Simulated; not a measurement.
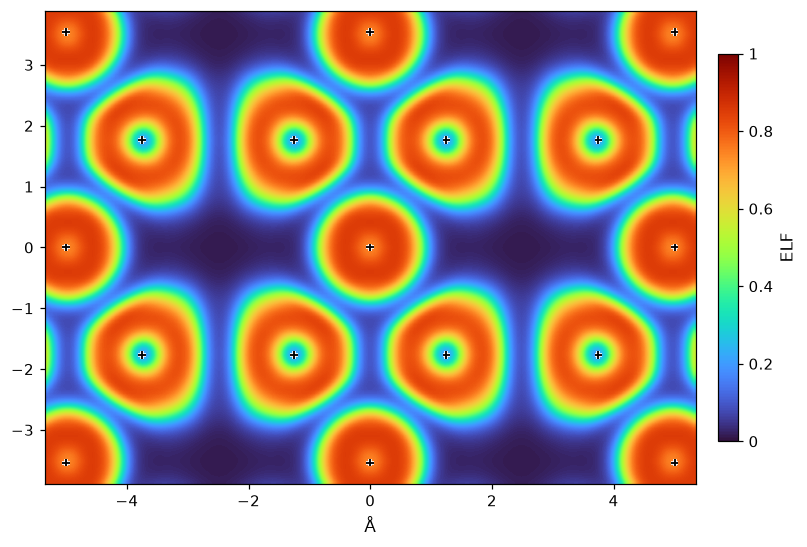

The ELF on a plane through atoms (crosses mark nuclei in the plane).

Level of theory: DFT LDA, scalar-relativistic, plane waves, PAW.

Candidates:
A. HfS$_{2}$, a = 3.56 Å, b = 3.56 Å, c = 5.68 Å, α = 90.00°, β = 90.00°, γ = 120.00°. Space group P-3m1; a cell that goes back to a database of computed crystals (as listed there, or changed since), not necessarily the ambient phase.
B. HfO$_{2}$, a = 5.00 Å, b = 5.00 Å, c = 5.00 Å, α = 90.00°, β = 90.00°, γ = 90.00°. Space group Fm-3m.

**Which candidate gave the map?**

Candidate B: HfO$_{2}$ on the (101) plane of the conventional cell, which holds Hf and O. Hf–O (2.17 Å): the ELF peaks at about 0.85 in the valence shell of O, 0.6 Å from its nucleus, and drops to about 0.15 between the two atoms (no shared electron pair shows on this line).

Of two timed runs behind this (LDA cell relaxation; inputs of 3 atoms), the shorter took 5.8 s of wall time and the longer 36 s, on one thread of AMD EPYC (Zen 3) or Arm Neoverse N1. The hosts were shared, and the program was a development build.
